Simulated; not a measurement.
# Run report: Ca$_{8}$F$_{15}$ (charge +1), field-gradient calculation (part 2 of 2)

Continued. System: Ca$_{8}$F$_{15}$ (defect cell, 23 atoms in the cell, total charge +1). Method: DFT, PBE, plane-wave PAW, default files, scalar-relativistic, no spin polarisation; cutoff 420 eV, 3×3×3 k-mesh, Fermi–Dirac smearing of 0.01 eV. The structure derives from a Materials Project entry. It belongs to a series of runs on one base structure; here: F vacancy, charge +1, host positions.

Geometry of the input (Å; fractional positions):
```
0.0000  5.5161  5.5161
5.5161  0.0000  5.5161
5.5161  5.5161  0.0000
Ca 0.0000  0.0000  0.0000
Ca -0.0000  0.0000  0.5000
Ca -0.0000  0.5000  0.0000
Ca -0.0000  0.5000  0.5000
Ca 0.5000  -0.0000  0.0000
Ca 0.5000  0.0000  0.5000
Ca 0.5000  0.5000  0.0000
Ca 0.5000  0.5000  0.5000
F  0.3750  0.3750  0.8750
F  0.3750  0.8750  0.3750
F  0.3750  0.8750  0.8750
F  0.8750  0.3750  0.3750
F  0.8750  0.3750  0.8750
F  0.8750  0.8750  0.3750
F  0.8750  0.8750  0.8750
F  0.1250  0.1250  0.1250
F  0.1250  0.1250  0.6250
F  0.1250  0.6250  0.1250
F  0.1250  0.6250  0.6250
F  0.6250  0.1250  0.1250
F  0.6250  0.1250  0.6250
F  0.6250  0.6250  0.1250
F  0.6250  0.6250  0.6250
```

## Output, continued
```
  k-point 1: bands = ["-33.6990", "-33.6884", "-33.6856", "-33.6856", "-32.8942", "-32.8819", "-32.8788", "-32.8788", "-17.2156", "-17.2156", "-17.1152", "-17.1152", "-17.1084", "-17.0057", "-16.9409", "-16.7208", "-16.5924", "-16.5924", "-16.5277", "-16.5277", "-16.4246", "-16.2513", "-16.1359", "-14.7825", "-14.7825", "-14.7798", "-14.6602", "-14.5692", "-14.5692", "-14.4623", "-14.4623", "-14.4245", "-14.3750", "-14.3717", "-14.3717", "-13.9324", "-13.8858", "-13.8858", "-13.8457", "-13.8457", "-13.7655", "-13.6518", "-13.6430", "-13.6430", "-13.5352", "-13.5352", "-13.3767", "0.6504", "0.6783", "0.6783", "1.0745", "1.0946", "1.0946", "1.2019", "1.2019", "1.2069", "1.2738", "1.2738", "1.3409", "1.3409", "1.3454", "1.3698", "1.3698", "1.3737", "1.4148", "1.4493", "1.4493", "1.4987", "1.6451", "1.7259", "1.7259", "2.1018", "2.2808", "2.2808", "2.3090", "2.3610", "2.3610", "2.3750", "2.4894", "2.4894", "2.5298", "2.5339", "2.5384", "2.5384", "2.5839", "2.5839", "2.6116", "2.6687", "2.6687", "2.8874", "2.8916", "2.8916", "8.1587", "10.4706", "10.6072", "10.6072", "11.1843", "11.4339", "11.4339", "11.7362", "11.7797", "11.7797", "11.9144", "12.0258", "12.1404", "12.1404", "12.2510", "12.3080", "12.3080", "12.4083", "12.4083", "12.4447", "12.4447", "12.5809", "12.5809"]
  k-point 2: bands = ["-33.6977", "-33.6896", "-33.6857", "-33.6857", "-32.8927", "-32.8834", "-32.8787", "-32.8787", "-17.2078", "-17.1687", "-17.1026", "-17.1026", "-17.0992", "-17.0117", "-16.9456", "-16.7312", "-16.6444", "-16.5687", "-16.5687", "-16.5414", "-16.4418", "-16.2795", "-16.1292", "-14.7795", "-14.7790", "-14.7790", "-14.6060", "-14.6060", "-14.5411", "-14.4703", "-14.4703", "-14.4270", "-14.4162", "-14.3295", "-14.3126", "-13.8982", "-13.8982", "-13.8525", "-13.8525", "-13.8230", "-13.7268", "-13.6761", "-13.6761", "-13.6235", "-13.5804", "-13.5615", "-13.4196", "0.6653", "0.6653", "0.8780", "1.0406", "1.0406", "1.1090", "1.1090", "1.1278", "1.1278", "1.1595", "1.1773", "1.3336", "1.3336", "1.3460", "1.4336", "1.4660", "1.4821", "1.5255", "1.5255", "1.5773", "1.5928", "1.7501", "1.9372", "1.9372", "2.0278", "2.0533", "2.0721", "2.0808", "2.1121", "2.1121", "2.1647", "2.3071", "2.4931", "2.4960", "2.4960", "2.5395", "2.6542", "2.6542", "2.6842", "2.6842", "2.7938", "2.7938", "2.8664", "3.0067", "3.0067", "8.1960", "10.5266", "10.5914", "10.5914", "11.2646", "11.5230", "11.5230", "11.5745", "11.7759", "11.8241", "11.9161", "12.0674", "12.0825", "12.1137", "12.1137", "12.3510", "12.4262", "12.4262", "12.4527", "12.4591", "12.4929", "12.5255", "12.5255"]
  k-point 3: bands = ["-33.6957", "-33.6916", "-33.6857", "-33.6856", "-32.8904", "-32.8858", "-32.8788", "-32.8787", "-17.1451", "-17.1317", "-17.1208", "-17.0928", "-17.0912", "-17.0350", "-16.9433", "-16.7083", "-16.6893", "-16.6687", "-16.5785", "-16.5540", "-16.3626", "-16.2882", "-16.1904", "-14.7848", "-14.7771", "-14.7672", "-14.6033", "-14.5714", "-14.5495", "-14.4730", "-14.4484", "-14.3980", "-14.3855", "-14.3442", "-14.3275", "-13.8974", "-13.8573", "-13.8491", "-13.8072", "-13.7786", "-13.7592", "-13.6745", "-13.6596", "-13.6261", "-13.6220", "-13.6030", "-13.4860", "0.8116", "0.9174", "0.9747", "1.0028", "1.0104", "1.0392", "1.0421", "1.0859", "1.1145", "1.1737", "1.2058", "1.2263", "1.2973", "1.3293", "1.3323", "1.3792", "1.4460", "1.4648", "1.5145", "1.5181", "1.6803", "1.7043", "1.7317", "1.8499", "2.0117", "2.0886", "2.1050", "2.1217", "2.2465", "2.3257", "2.3558", "2.4373", "2.4664", "2.5146", "2.5598", "2.5599", "2.6099", "2.6175", "2.6442", "2.6499", "2.7281", "2.7737", "2.8732", "2.8807", "2.9826", "8.2535", "10.5391", "10.5929", "10.6357", "11.3626", "11.3800", "11.4499", "11.6215", "11.8235", "11.8405", "11.9625", "12.0500", "12.1168", "12.2113", "12.2521", "12.3566", "12.3677", "12.3834", "12.4579", "12.4864", "12.5334", "12.5638", "12.5964"]
--- Löwdin populations: 23 sites ---
  site symbol       q [e]
     0     Ca      8.2542
     1     Ca      8.2542
     2     Ca      8.2542
     3     Ca      8.2484
     4     Ca      8.2542
     5     Ca      8.2484
     6     Ca      8.2484
     7     Ca      8.2484
     8      F      7.7641
     9      F      7.7641
    10      F      7.7641
    11      F      7.7641
    12      F      7.7641
    13      F      7.7641
    14      F      7.7641
    15      F      7.7642
    16      F      7.7593
    17      F      7.7593
    18      F      7.7593
    19      F      7.7593
    20      F      7.7593
    21      F      7.7593
    22      F      7.7474
  spilling = 0.008552 (of n_electrons = 184.000000)
```

## File populations.tsv
```
# site	symbol	l	j	q
# orbitals = lowdin
# n_electrons = 184.000000
# spilling = 0.008552
0	Ca	0_3S	-	1.990147
0	Ca	0_4S	-	0.271743
0	Ca	1_3P	-	5.992279
1	Ca	0_3S	-	1.990147
1	Ca	0_4S	-	0.271743
1	Ca	1_3P	-	5.992279
2	Ca	0_3S	-	1.990147
2	Ca	0_4S	-	0.271743
2	Ca	1_3P	-	5.992279
3	Ca	0_3S	-	1.990557
3	Ca	0_4S	-	0.266341
3	Ca	1_3P	-	5.991478
4	Ca	0_3S	-	1.990147
4	Ca	0_4S	-	0.271743
4	Ca	1_3P	-	5.992279
5	Ca	0_3S	-	1.990557
5	Ca	0_4S	-	0.266341
5	Ca	1_3P	-	5.991478
6	Ca	0_3S	-	1.990557
6	Ca	0_4S	-	0.266341
6	Ca	1_3P	-	5.991478
7	Ca	0_3S	-	1.990557
7	Ca	0_4S	-	0.266341
7	Ca	1_3P	-	5.991478
8	F	0_2S	-	1.936045
8	F	1_2P	-	5.828028
9	F	0_2S	-	1.936045
9	F	1_2P	-	5.828028
10	F	0_2S	-	1.936045
10	F	1_2P	-	5.828028
11	F	0_2S	-	1.936045
11	F	1_2P	-	5.828028
12	F	0_2S	-	1.936045
12	F	1_2P	-	5.828028
13	F	0_2S	-	1.936045
13	F	1_2P	-	5.828028
14	F	0_2S	-	1.935389
14	F	1_2P	-	5.828744
15	F	0_2S	-	1.935718
15	F	1_2P	-	5.828478
16	F	0_2S	-	1.936129
16	F	1_2P	-	5.823198
17	F	0_2S	-	1.936129
17	F	1_2P	-	5.823198
18	F	0_2S	-	1.936129
18	F	1_2P	-	5.823198
19	F	0_2S	-	1.936129
19	F	1_2P	-	5.823198
20	F	0_2S	-	1.936129
20	F	1_2P	-	5.823198
21	F	0_2S	-	1.936129
21	F	1_2P	-	5.823198
22	F	0_2S	-	1.935964
22	F	1_2P	-	5.811478
```

## File v_z.tsv
```
# z_ang	v_es[eV]	v_tot[eV]
# format = dft-planar-average/11
# xc	pbe
# density_cutoff_ev	1680
# datasets	Ca=:simpson_from_first_knot:soft	F=:simpson_from_first_knot:soft
# lattice	0.000000000	5.516051936	5.516051936
# lattice	5.516051936	0.000000000	5.516051936
# lattice	5.516051936	5.516051936	0.000000000
# sites	23
# site	20	0.000000000	0.000000000	0.000000000
# site	20	2.758025968	2.758025968	0.000000000
# site	20	2.758025968	0.000000000	2.758025968
# site	20	5.516051936	2.758025968	2.758025968
# site	20	0.000000000	2.758025968	2.758025968
# site	20	2.758025968	5.516051936	2.758025968
# site	20	2.758025968	2.758025968	5.516051936
# site	20	5.516051936	5.516051936	5.516051936
# site	9	6.895064920	6.895064920	4.137038952
# site	9	6.895064920	4.137038952	6.895064920
# site	9	9.653090889	6.895064920	6.895064920
# site	9	4.137038952	6.895064920	6.895064920
# site	9	6.895064920	9.653090889	6.895064920
# site	9	6.895064920	6.895064920	9.653090889
# site	9	9.653090889	9.653090889	9.653090889
# site	9	1.379012984	1.379012984	1.379012984
# site	9	4.137038952	4.137038952	1.379012984
# site	9	4.137038952	1.379012984	4.137038952
# site	9	6.895064921	4.137038952	4.137038952
# site	9	1.379012984	4.137038952	4.137038952
# site	9	4.137038952	6.895064921	4.137038952
# site	9	4.137038952	4.137038952	6.895064921
# site	9	6.895064921	6.895064921	6.895064921
0.000000	-9.059405e-1	-1.217567e1
0.144461	-9.078007e-1	-1.217323e1
0.288921	-9.542602e-1	-1.218305e1
0.433382	-8.369985e-1	-1.194427e1
0.577843	-3.870646e-1	-1.125536e1
0.722303	3.374320e-1	-1.016811e1
0.866764	1.294994e0	-8.727373e0
1.011225	2.370608e0	-7.097239e0
1.155685	3.510660e0	-5.323716e0
1.300146	4.743310e0	-3.443717e0
1.444607	6.070735e0	-1.623282e0
1.589067	7.397317e0	1.262204e-1
1.733528	8.561258e0	1.692423e0
1.877989	9.164014e0	2.523725e0
2.022449	9.136711e0	2.626686e0
2.166910	8.582864e0	2.116654e0
2.311371	7.571472e0	9.716057e-1
2.455831	6.404373e0	-3.738687e-1
2.600292	5.207171e0	-1.900742e0
2.744752	4.045742e0	-3.686625e0
2.889213	2.902987e0	-5.496409e0
3.033674	1.760057e0	-7.238992e0
3.178134	6.681236e-1	-8.902583e0
3.322595	-2.555853e-1	-1.030025e1
3.467056	-9.434617e-1	-1.136117e1
3.611516	-1.308480e0	-1.199569e1
3.755977	-1.452647e0	-1.231098e1
3.900438	-1.500632e0	-1.248006e1
4.044898	-1.452181e0	-1.251088e1
4.189359	-1.445172e0	-1.253108e1
4.333820	-1.261462e0	-1.226805e1
4.478280	-7.386082e-1	-1.153530e1
4.622741	6.756532e-2	-1.038447e1
4.767202	1.113712e0	-8.859468e0
4.911662	2.284651e0	-7.145101e0
5.056123	3.522683e0	-5.267301e0
5.200584	4.853696e0	-3.289038e0
5.345044	6.277517e0	-1.430358e0
5.489505	7.697088e0	3.464109e-1
5.633966	8.946054e0	1.919571e0
5.778426	9.624456e0	2.706411e0
5.922887	9.652297e0	2.738456e0
6.067348	9.029751e0	2.009192e0
6.211808	7.835076e0	4.998354e-1
6.356269	6.469212e0	-1.215956e0
6.500730	5.097709e0	-3.038933e0
6.645190	3.819375e0	-4.976212e0
6.789651	2.632713e0	-6.807353e0
6.934112	1.512052e0	-8.480978e0
7.078572	5.121764e-1	-9.974577e0
7.223033	-2.504132e-1	-1.110548e1
7.367493	-7.354786e-1	-1.183263e1
7.511954	-8.863251e-1	-1.211221e1
7.656415	-8.736222e-1	-1.213632e1
```

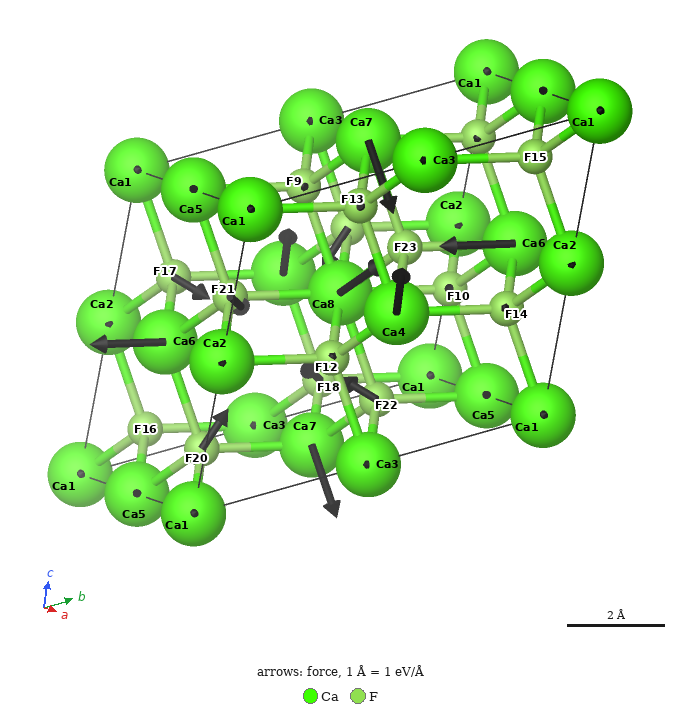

Figure 1. Forces on the atoms as black arrows (ball-and-stick view of the cell of the calculation, seen slightly off an axis; atoms are numbered from 1 in the order of the input). The largest act on Ca4, Ca6, Ca7, Ca8 (1.65 eV/Å); F17, F18, F19, F20, F21, F22 (1.00 eV/Å). The geometry is not a stationary point of this energy.

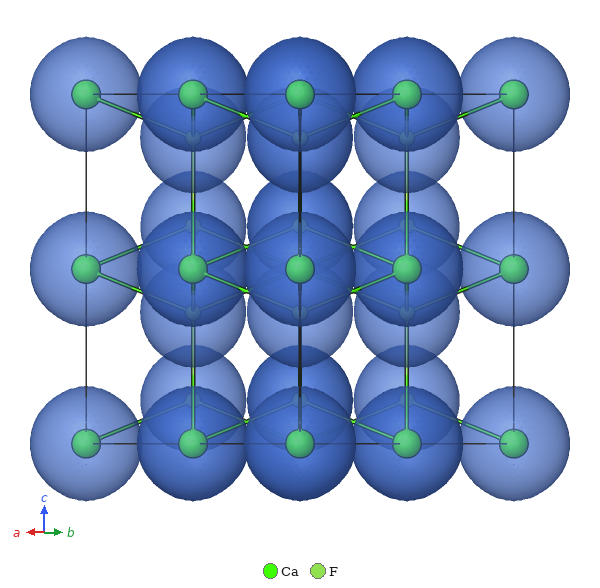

Figure 2. Isosurface of the valence charge density (pseudo) at 0.3 e/Å³ (blue), seen along [110]. Sticks mark near contacts. The outline is the calculation cell. At this value the density breaks into separate islands; it holds about 85 % of the electrons treated as valence (semicore included). It is pinched off along the Ca–F (2.39 Å) contacts. On the grid the lowest density along these lines, outside the cores, is 0.21 e/Å³ (Ca–F, 2.39 Å). The plotted fields are those of the smooth pseudo-waves, so they aren't physical inside the PAW spheres.

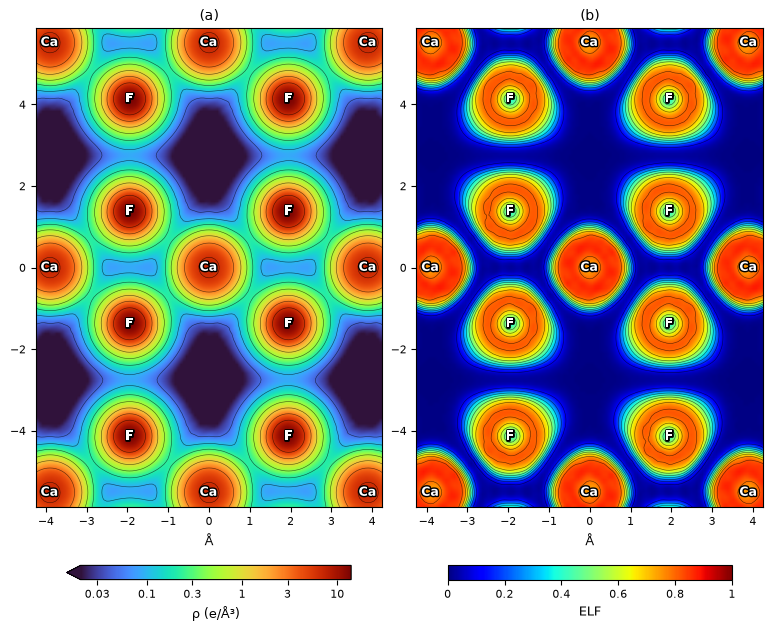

Figure 3. (a) valence charge density (pseudo); (b) ELF on the (011̄) plane of the calculation cell. The section cuts through Ca and F sites. Ca–F (2.39 Å): ρ is about 0.21 e/Å³ halfway; the ELF is about 0.05 at the midpoint (a closed-shell, largely ionic contact). Away from the nuclei the density in this plane falls to 0.005 e/Å³ at its lowest. The strong features right at Ca lie inside the PAW spheres (semicore, d or f shells) and say nothing about bonding.

## Summary

- outcome: converged
- electrons treated: 184
- free energy: −26714.2300 eV
- Fermi energy: 5.507 eV
- gap on the k-point mesh: 4.94 eV
- pressure: 1.19 GPa
- field gradient V_zz (10²¹ V/m²): Ca −0.31, Ca −0.31, Ca −0.31, Ca 4.12, Ca −0.31, Ca 4.12, Ca 4.12, Ca 4.12 (the first 8 of 23 sites)
- largest force (length of the vector): 1.649 eV/Å
- hardware: 1 thread of an x86-64 CPU, shared host
- wall time: 9.3 s
- peak memory: 0.65 GiB
